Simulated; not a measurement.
# Ta2O5 (P2/m): relaxation of cell and atoms with RPBE

Aim: the relaxation of cell and atoms of Ta2O5 with RPBE.

Everything below comes from runs of the program. Logs are shortened: lines on timing, memory, paths and dates and some standing lists are left out, and cuts for length are marked.

### Step 1. The crystal as given

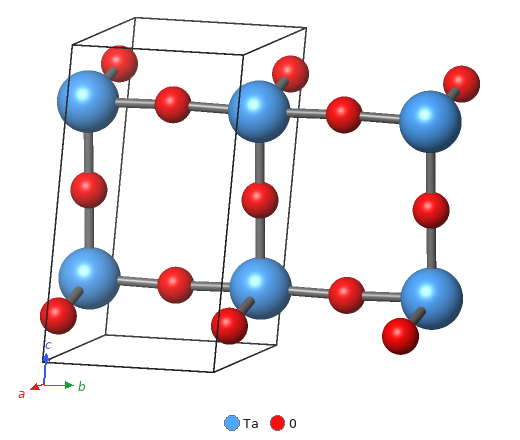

The structure, seen slightly off an axis (tantalum blue, oxygen red).

The cell comes from a database or a generator and needn't be the stable form of this composition.

### Step 2. Relaxation of cell and atoms, RPBE

The input, input.yaml:

```yaml
crystal:
  lattice:
    - [3.8414080139, 0.0, 0.0]
    - [0.0, 3.86271575, 0.0]
    - [-1.8189421445, 0.0, 6.5289594201]
  atoms:
    - { symbol: Ta, position: [0.35046927, 0.0, 0.20868547] }
    - { symbol: Ta, position: [0.64953073, 0.0, 0.79131453] }
    - { symbol: O, position: [0.5, 0.0, 0.5] }
    - { symbol: O, position: [0.81023943, 0.0, 0.12937875] }
    - { symbol: O, position: [0.18976057, 0.0, 0.87062125] }
    - { symbol: O, position: [0.3378757, 0.5, 0.20167071] }
    - { symbol: O, position: [0.6621243, 0.5, 0.79832929] }
hamiltonian:
  xc: rpbe
  pseudopotentials: { kind: paw }
kpoints:
  mp_grid: { grid: [5, 5, 3] }
scf:
  occupations: { method: fermi_dirac, width: 0.05 }
output:
  forces: true
  stress: true
  eigenvalues: true
relax:
  f_tol: 0.01
  max_steps: 40
  cell: { stress_tol: 0.05 }
```

Potentials or basis: built-in PAW.

On the command line:

```sh
dft run input.yaml --threads 4 --pin off --max-ram 11264MiB --backend cpu --events-out ev --progress --plain --runs-dir out
```

Output:

```text
Warning: RAYON_NUM_THREADS=4 ignored (pool sized by the plan → 4); use --threads N
Engine: dft, aarch64-unknown-linux-gnu
Pseudopotentials: kind: paw
Pseudopotential: Ta, paw, valence charge 13, recommended cutoff 420 eV (normal), Ta.paw
Pseudopotential: O, paw, valence charge 6, recommended cutoff 420 eV (normal), O.paw
Functional definition: RPBE
  parameter kappa = 0.804
  parameter beta = 0.06672455060314922
  exchange = rpbe_x(kappa = kappa, mu = beta*pi^2/3)
  correlation = pbe_c(beta = beta)
Crystal: 7 atoms, lattice volume = 96.878 Å³
Basis set: ecut = 420 eV, 1913 PW (Γ), exchange–correlation on 54×54×96 points (8 copies of the dense FFT grid, shifted against one another)
Bands: 35, of which v1, the nominal top of the filled ones, is band 28 counted from 1 (27 counted from 0)
Symmetry: 4 space group operations
Space group: P2/m (ITA 10), of the structure as read, at distance tolerance 4.6e-5 Å
k-points: 24 of 75
Non-local potential: Ta, projectors of the file, l = 0: 3, l = 1: 2, l = 2: 2, l = 3: 1
Non-local potential: O, projectors of the file, l = 0: 2, l = 1: 2, l = 2: 1
PAW form: soft (Blöchl's): semilocal exchange-correlation on the pseudo side does not see the compensation charge
PAW frozen core: Ta, regenerated for the run's functional, and the local potential with it (the file was generated under x = pbe(κ = 0.804, μ = 0.2195149727645171), c = pbe(β = 0.06672455060314922))
PAW frozen core: O, regenerated for the run's functional, and the local potential with it (the file was generated under x = pbe(κ = 0.804, μ = 0.2195149727645171), c = pbe(β = 0.06672455060314922))
PAW one-centre angular grid: Ta, 590 points (default); XC on 64 Gauss nodes
PAW one-centre angular grid: O, 110 points (default); XC on 64 Gauss nodes
Initial density: superposition of atomic densities (neutral atoms: chi_scale 0, normalization atom), corrected by the library's trained network
Initial wavefunctions: pseudopotential atomic-orbital guess
Functional: x = rpbe, c = pbe(β = 0.06672455060314922)
SCF iter   1: F=—  HF=-22743.089958 eV  |F-HF|=—  |Δ(HF+E_count)|=         —  Δρ=4.70e-3  dr2=1.76e-2  ethr=1.77e-3  ⟨swp⟩=5.8  Hψ=3504  notcnv=0
preconditioner: auto → Resta (q_TF=auto, 2.490 Å⁻¹)  ε∞=5.3  [insulator: Δε(μ)=2.474 eV  Ē_g=11.521 eV  σ=0.050 eV  W_gap=1.00  n_scr=26 (ndim 8)  ℏωp=23.9 eV  f_vac=0.158  D(μ)=0.00/eV (n_scr^D=0)  ε∞_Penn≈5.3]
SCF iter   2: F=—  HF=-22743.089049 eV  |F-HF|=—  |Δ(HF+E_count)|=   9.09e-4  Δρ=2.25e-3  dr2=2.60e-3  ethr=3.14e-5  ⟨swp⟩=2.0  Hψ=1545  notcnv=0  defer=21
SCF iter   3: F=—  HF=-22743.089686 eV  |F-HF|=—  |Δ(HF+E_count)|=   6.37e-4  Δρ=1.14e-3  dr2=9.80e-4  ethr=4.65e-6  ⟨swp⟩=2.1  Hψ=994  notcnv=0  defer=21
SCF iter   4: F=—  HF=-22743.090015 eV  |F-HF|=—  |Δ(HF+E_count)|=   3.29e-4  Δρ=2.07e-4  dr2=5.10e-5  ethr=1.75e-6  ⟨swp⟩=2.4  Hψ=1280  notcnv=0  defer=21
SCF iter   5: F=—  HF=-22743.088935 eV  |F-HF|=—  |Δ(HF+E_count)|=   1.08e-3  Δρ=2.06e-4  dr2=3.55e-5  ethr=9.10e-8  ⟨swp⟩=2.0  Hψ=1289  notcnv=0  defer=21
SCF iter   6: F=—  HF=-22743.088929 eV  |F-HF|=—  |Δ(HF+E_count)|=   6.05e-6  Δρ=3.23e-5  dr2=1.16e-6  ethr=6.35e-8  ⟨swp⟩=2.0  Hψ=1250  notcnv=0  defer=21
SCF iter   7: F=—  HF=-22743.088929 eV  |F-HF|=—  |Δ(HF+E_count)|=   3.38e-8  Δρ=1.13e-5  dr2=1.36e-7  ethr=2.07e-9  ⟨swp⟩=2.0  Hψ=1216  notcnv=0  defer=21
SCF iter   8: F=-22743.088929 eV  HF=-22743.088929 eV  |F-HF|=7.33e-8  |Δ(HF+E_count)|=   2.84e-9  Δρ=1.08e-5  dr2=9.27e-8  ethr=1.79e-10  ⟨swp⟩=9.4  Hψ=3330  notcnv=0
SCF 1 converged in 8 iterations: F = -22743.088929 eV  dr2 = 9.27e-8
relax step   1: F+E_penalty+E_count = -22743.08892899 eV  Δ(F+E_penalty+E_count) = +0.000e0 eV  max|allowed force component| = 1.126e-1 eV/Å  Δτ_max = 0.0000 Å  P = +7.758 GPa  Ω = 96.878 Å³  (8 SCF iters, dr2 threshold 1.00e-7 eV, accepted)
Crystal: 7 atoms, lattice volume = 100.651 Å³
Basis set: ecut = 420 eV, 1993 PW (Γ), exchange–correlation on 54×54×96 points (8 copies of the dense FFT grid, shifted against one another)
Initial density: handed on by an earlier stage of this run
Initial wavefunctions: those handed on with the density
[... 104 lines left out ...]
SCF iter   5: F=—  HF=-22743.172709 eV  |F-HF|=—  |Δ(HF+E_count)|=   8.20e-8  Δρ=9.29e-6  dr2=7.08e-8  ethr=1.33e-9  ⟨swp⟩=2.0  Hψ=1309  notcnv=0
SCF iter   6: F=—  HF=-22743.172709 eV  |F-HF|=—  |Δ(HF+E_count)|=   6.87e-8  Δρ=2.72e-6  dr2=7.03e-9  ethr=1.26e-10  ⟨swp⟩=2.0  Hψ=1239  notcnv=0
SCF iter   7: F=-22743.172709 eV  HF=-22743.172709 eV  |F-HF|=2.25e-9  |Δ(HF+E_count)|=   9.13e-9  Δρ=2.17e-6  dr2=4.01e-9  ethr=1.17e-11  ⟨swp⟩=5.0  Hψ=2916  notcnv=0
SCF 10 converged in 7 iterations: F = -22743.172709 eV  dr2 = 4.01e-9
relax step  10: F+E_penalty+E_count = -22743.17270897 eV  Δ(F+E_penalty+E_count) = -2.965e-5 eV  max|allowed force component| = 1.823e-3 eV/Å  Δτ_max = 0.0086 Å  P = +0.001 GPa  Ω = 100.357 Å³  energy of the carried Pulay correction = -2.556e-5 eV  (7 SCF iters, dr2 threshold 6.56e-9 eV, accepted)
iter 1 solved again at ethr=2.64e-8 eV; its pass at ethr=3.10e-3 eV (dr2=1.48e-5 eV) is discarded
SCF iter   1: F=—  HF=-22743.173762 eV  |F-HF|=—  |Δ(HF+E_count)|=         —  Δρ=5.73e-5  dr2=2.38e-7  ethr=2.64e-8  ⟨swp⟩=4.0  Hψ=6245  notcnv=0
SCF iter   2: F=—  HF=-22743.172804 eV  |F-HF|=—  |Δ(HF+E_count)|=   9.58e-4  Δρ=3.05e-5  dr2=1.72e-7  ethr=4.25e-10  ⟨swp⟩=3.0  Hψ=2092  notcnv=0
SCF iter   3: F=—  HF=-22743.172822 eV  |F-HF|=—  |Δ(HF+E_count)|=   1.78e-5  Δρ=2.11e-5  dr2=2.76e-8  ethr=3.07e-10  ⟨swp⟩=2.0  Hψ=1141  notcnv=0
SCF iter   4: F=—  HF=-22743.172844 eV  |F-HF|=—  |Δ(HF+E_count)|=   2.21e-5  Δρ=4.11e-6  dr2=1.22e-9  ethr=4.92e-11  ⟨swp⟩=2.4  Hψ=1297  notcnv=0
SCF iter   5: F=—  HF=-22743.172845 eV  |F-HF|=—  |Δ(HF+E_count)|=   8.89e-7  Δρ=7.33e-7  dr2=3.99e-10  ethr=2.18e-12  ⟨swp⟩=2.0  Hψ=1338  notcnv=0
SCF iter   6: F=-22743.172845 eV  HF=-22743.172845 eV  |F-HF|=2.18e-11  |Δ(HF+E_count)|=  2.62e-10  Δρ=2.40e-7  dr2=3.09e-11  ethr=1.00e-12  ⟨swp⟩=3.4  Hψ=3278  notcnv=0
SCF 11 converged in 6 iterations: F = -22743.172845 eV  dr2 = 3.09e-11
relax step  11: F+E_penalty+E_count = -22743.17284455 eV  Δ(F+E_penalty+E_count) = -1.356e-4 eV  max|allowed force component| = 1.826e-3 eV/Å  Δτ_max = 0.0000 Å  P = +0.001 GPa  Ω = 100.357 Å³  stress off target by 1.99e-2 GPa  SCF on the basis re-selected at this cell (its energy is not comparable with the rows above)  (6 SCF iters)
basis re-selected at this cell: Δ(F+E_penalty+E_count) = -1.356e-4 eV, ΔP = +0.000 GPa vs the last step (what re-selecting the basis moved, of the pressure what is left beyond the Pulay correction that the steps carried, after the strain that the cell walked since its last selection, with what the two solves' SCF thresholds leave and, on support functions, any second-order correction that the steps lacked; it is no measure of the basis error at this ecutwfc). This SCF's stress stands 1.99e-2 GPa from its target on what of the cell is left free (relax.cell.stress_tol is 5.00e-2 GPa) and its largest allowed force component is 1.83e-3 eV/Å (relax.f_tol is 1.00e-2 eV/Å): within both
SCF converged after 6 iterations
Free energy (F): -22743.172845 eV
Harris-Foulkes:  -22743.172845 eV  (|F-HF|=2.18e-11)
Internal energy: -22743.172845 eV  (E = F + TS)
E sigma→0 (E₀):  -22743.172845 eV
Fermi energy:    7.892177 eV
--- Per-component energies (eV) ---
  E_band       = -564.051412
  E_kinetic    = 1598.623287
  E_local      = -4454.451511  (includes V_loc(G=0)·N_el)
  E_nonlocal   = 261.286374
  E_hartree    = 1652.301936
  E_xc         = -804.857864
  E_vxc        = -874.241249  (∫ρ·V_xc dr)
  E_paw        = -17614.927359  (= ΣΔE_a)
  E_vpaw       = -399.884300  (= ΣTr[D̂ρ^β])
  E_aug_tail   = 0.012255  (compensation charges beyond the density's cutoff)
  E_ewald      = -3380.999803
  E_core_change = -0.160160  (= ΣΔE_core)
  E_smearing   = -0.000000  (= −TS)
  E_closure    = 0.000000  (closes the sum)
  Σ components = -22743.172845   (vs F -22743.172845, Δ=0.00e0)
--- Forces (eV/Å), atoms counted from 1 ---
  atom   1  Ta     0.00011726    -0.00000000     0.00182612
  atom   2  Ta    -0.00011726     0.00000000    -0.00182612
  atom   3  O      0.00000000     0.00000000     0.00000000
  atom   4  O     -0.00049032    -0.00000000    -0.00144487
  atom   5  O      0.00049032     0.00000000     0.00144487
  atom   6  O      0.00116407    -0.00000000    -0.00075100
  atom   7  O     -0.00116407     0.00000000     0.00075100
  max |Σ_I F_I| component: 2.17e-19 eV/Å
--- Stress (GPa, compression-positive) ---
        0.012576       0.000000      -0.013479
        0.000000      -0.003518      -0.000000
       -0.013479      -0.000000      -0.004854
  P = ⅓ Tr σ = 0.0014 GPa (0.014 kbar)
--- Band table (eV; the first three rows and the last of 24) ---
  k-point 0: bands = ["-61.2193", "-61.2130", "-27.9238", "-27.7602", "-27.7206", "-27.7135", "-27.5767", "-27.5604", "-11.5652", "-10.8196", "-10.2860", "-10.1974", "-10.1698", "1.8325", "1.9835", "2.0294", "3.6933", "3.7407", "4.2710", "4.4340", "4.6914", "5.0704", "5.4211", "5.8131", "5.8766", "6.0204", "6.1583", "6.2132", "9.0587", "9.4057", "9.5435", "11.0186", "11.0581", "12.2104", "12.4698"]
  k-point 1: bands = ["-61.2191", "-61.2133", "-27.8806", "-27.7657", "-27.7623", "-27.7114", "-27.5747", "-27.5625", "-11.4496", "-10.8244", "-10.4655", "-10.2090", "-10.0957", "1.1147", "1.8988", "3.0121", "3.8248", "4.0436", "4.1692", "4.1912", "4.5284", "5.1418", "5.5844", "5.8696", "5.8818", "5.9103", "6.0130", "6.1206", "9.0325", "9.4354", "9.5389", "10.9143", "11.1854", "12.4047", "12.7034"]
  k-point 2: bands = ["-61.2191", "-61.2129", "-27.9221", "-27.7587", "-27.7192", "-27.7121", "-27.6138", "-27.5967", "-11.5140", "-10.7953", "-10.2670", "-9.8342", "-9.7644", "1.8414", "2.0044", "2.0592", "2.9945", "3.5127", "3.7037", "3.8181", "4.4440", "4.6709", "5.0445", "5.0962", "5.2055", "5.5561", "5.5709", "6.0410", "10.1755", "10.5069", "10.5827", "11.0699", "11.5839", "12.4812", "12.6058"]
  k-point 23: bands = ["-61.2160", "-61.2140", "-27.9089", "-27.8634", "-27.7719", "-27.7279", "-27.6635", "-27.6564", "-10.7174", "-10.2423", "-10.0742", "-9.0299", "-8.9898", "0.8482", "1.5853", "1.6314", "1.8559", "1.9260", "2.1864", "2.4798", "2.7829", "3.2255", "4.0158", "4.5468", "4.8202", "6.0840", "6.5841", "6.6905", "9.9244", "11.5258", "11.9609", "12.4221", "12.7485", "13.0315", "13.7155"]
--- Relaxed structure (8 steps of the walk, 7 accepted, 3 SCFs on fresh bases) ---
  F+E_penalty+E_count = -22743.17284455 eV   max|allowed force component| = 1.826e-3 eV/Å   (the final SCF, on the basis selected at the relaxed cell)
  cell:  # Å, volume = 100.3570 Å³
    - [3.8856233080934315, -5.618170239906881e-18, -0.02530198939894859]
    - [-5.649333419762715e-18, 3.9038186178754333, 1.1474955561111874e-17]
    - [-1.882882429724757, 2.2055811342444487e-17, 6.628289963843187]
  atoms:
    - { symbol: Ta, position: [0.35455684977226215, 3.6964280889962355e-19, 0.20967036700635325] }
    - { symbol: Ta, position: [0.6454431502277378, -3.696428088996249e-19, 0.7903296329936469] }
    - { symbol: O, position: [0.5, 3.851859888774472e-34, 0.49999999999999994] }
    - { symbol: O, position: [0.8144718204240414, 3.7413491623969573e-19, 0.13037561602878497] }
    - { symbol: O, position: [0.18552817957595835, -3.741349162396967e-19, 0.8696243839712149] }
    - { symbol: O, position: [0.35009328994443506, 0.49999999999999994, 0.20456897343370428] }
    - { symbol: O, position: [0.6499067100555647, 0.49999999999999994, 0.7954310265662957] }
```

Wall time 16 s (4 threads of Arm Neoverse V2, shared host); peak memory 0.43 GiB.

Results:

```yaml
Free_energy: -22743.1728 eV
Relaxed_volume: 14.34 Å³/atom
Relaxed_cell: a = 3.886 Å, b = 3.904 Å, c = 6.891 Å, α = 90.00°, β = 106.23°, γ = 90.00°
Space_group_after_relaxing_to_0.05_Å: Cmmm (No. 65)
Energy_gained_by_relaxing: 12.0 meV/atom
Ionic_steps: 10
Pressure_after_relaxing: 0.0 GPa
Band_gap_on_the_k_mesh: 2.34 eV, indirect (least direct gap 2.85 eV)
```

The path:
```tsv
step	energy change (eV)	largest force (eV/Å)	volume (Å³)
1	0.0000	0.1127	96.88
2	-0.0663	0.0416	100.65
3	-0.0691	0.0161	100.25
4	-0.0692	0.0476	100.24
5	-0.0694	0.0050	100.22
6	-0.0834	0.0049	100.22
7	-0.0833	0.0011	100.35
8	-0.0837	0.0013	100.35
9	-0.0838	0.0018	100.36
10	-0.0839	0.0018	100.36
```

Final structure:
```
Ta O
1.0
     3.88562    0.00000   -0.02530
     0.00000    3.90382    0.00000
    -1.88288    0.00000    6.62829
Ta O
2 5
Direct
  0.35456 0.00000 0.20967
  0.64544 0.00000 0.79033
  0.50000 0.00000 0.50000
  0.81447 0.00000 0.13038
  0.18553 0.00000 0.86962
  0.35009 0.50000 0.20457
  0.64991 0.50000 0.79543
```

Levels at points of the mesh, in eV from the valence-band top:
| k point | band 24 | band 25 | band 26 | band 27 | band 28 | band 29 | band 30 | band 31 | band 32 | band 33 |
| --- | --- | --- | --- | --- | --- | --- | --- | --- | --- | --- |
| (0.00, 0.00, 0.00) | -0.88 | -0.81 | -0.67 | -0.53 | -0.48 | 2.37 | 2.72 | 2.85 | 4.33 | 4.37 |

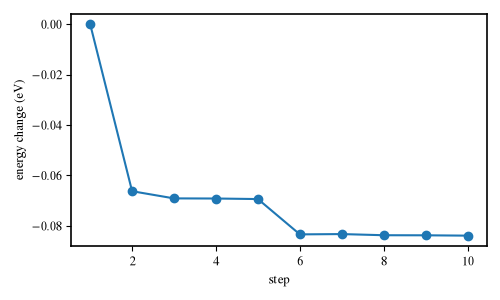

Energy along the run.

Caveat: odd divisions of the mesh miss points on the zone boundary, where band edges often lie, so the gap on the mesh can be too wide; the plane-wave basis is chosen anew once the cell has moved, so the energies of steps on either side of that aren't comparable; the pressure holds a Pulay correction of +0.5 GPa for the finite cutoff; spin-orbit coupling is left out, which moves the levels of the heavy elements; the PAW data sets come from PBE, with cores solved anew for the run's functional, which leaves a small shift of forces and pressure.
